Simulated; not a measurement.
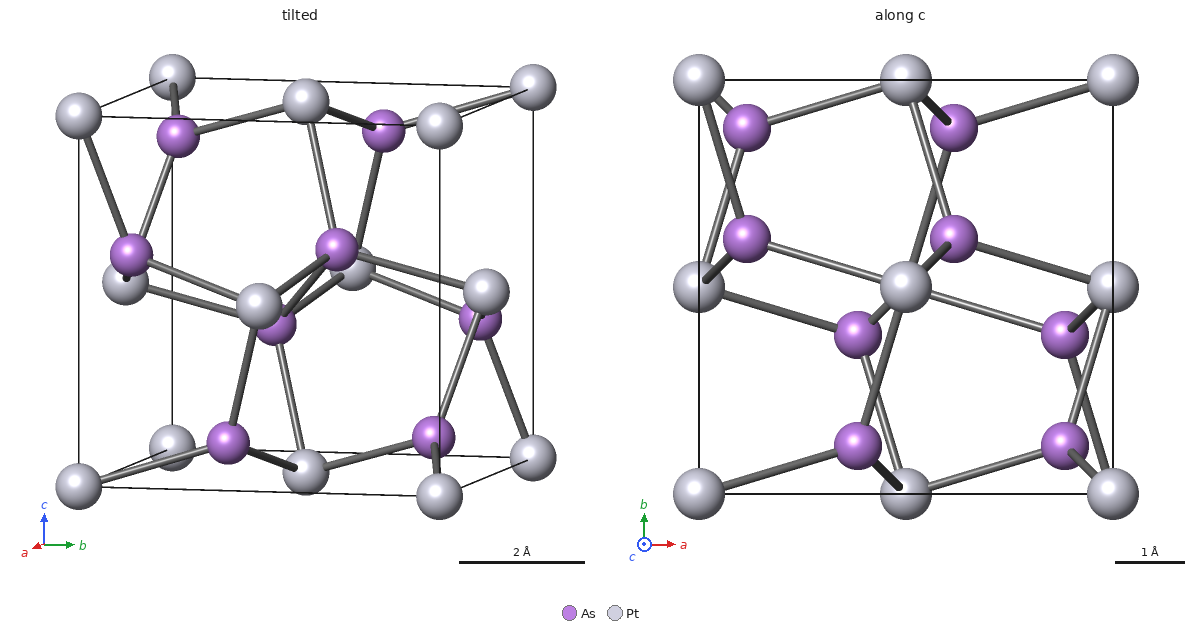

View slightly off an axis and along the c axis, drawn as a ball-and-stick model. The conventional unit cell is outlined; an atom on or near a face, edge or corner is repeated at each equivalent position.

As$_{2}$Pt, pyrite, space group Pa-3 (No. 205), a = 6.009 Å, b = 6.009 Å, c = 6.009 Å, α = 90.00°, β = 90.00°, γ = 90.00°. Origin of the cell: a structure as deposited in the Crystallography Open Database. Earlier steps of the study may have refined or changed the cell and positions. It was the input of a calculation with the program.

This one geometry was computed with an electronic-structure code (DFT, plane waves, PAW) at six levels of theory: PBE with spin-orbit coupling, HSE06, PBE0, dielectric-dependent PBE0 (fraction 1/eps_inf of PBE), r2SCAN0 and r2SCAN. It was relaxed beforehand with r2SCAN.

### Which level gives the highest pressure at this volume, and what does that say about its equilibrium volume?

Highest: PBE with spin-orbit coupling (3.4 GPa), which points to the largest equilibrium volume. Lowest, with the smallest volume: r2SCAN0 (-4.5 GPa). Levels within 0.5 GPa of each other can't be told apart.

### How does the band gap change with the level of theory?

PBE with spin-orbit coupling: a gap of 0.18 eV, indirect; dielectric-dependent PBE0 (fraction 1/eps_inf of PBE): a gap of 0.28 eV, indirect; r2SCAN: a gap of 0.36 eV, indirect; HSE06: a gap of 0.61 eV, indirect; PBE0: a gap of 1.13 eV, indirect; r2SCAN0: a gap of 1.24 eV, indirect.

### Collect the results in a table.

| level | cutoff (eV) | k-mesh of the run's cell | gap (eV) | pressure (GPa) |
| --- | --- | --- | --- | --- |
| PBE with spin-orbit coupling | 420 | 4×4×4 | 0.18 | 3.4 |
| HSE06 | 420 | 4×4×4 | 0.61 | -2.3 |
| PBE0 | 420 | 4×4×4 | 1.13 | -2.4 |
| dielectric-dependent PBE0 (fraction 1/eps_inf of PBE) | 420 | 4×4×4 | 0.28 | 2.7 |
| r2SCAN0 | 500 | 4×4×4 | 1.24 | -4.5 |
| r2SCAN | 500 | 4×4×4 | 0.36 | 0.0 |

Gaps are taken on the k-mesh, the band path or extra points of each run.

Run times: 6 timed runs behind this (inputs of 12 atoms) took 9.2 s to 7.4 min of wall time each (median 5.1 min), on 4 threads of Arm Neoverse V2. Of these: r2SCAN single point, 9.2 s; PBE0 single point, 5.1 min; HSE06 single point, 5.2 min; r2SCAN0 single point, 7.4 min. Launch command: `dft run input.yaml --threads 4 --pin off --max-ram 7372MiB --backend cpu --events-out ev --progress --plain --runs-dir out`. This isn't a like-for-like benchmark. The hosts were shared with other jobs. The program was a development build.
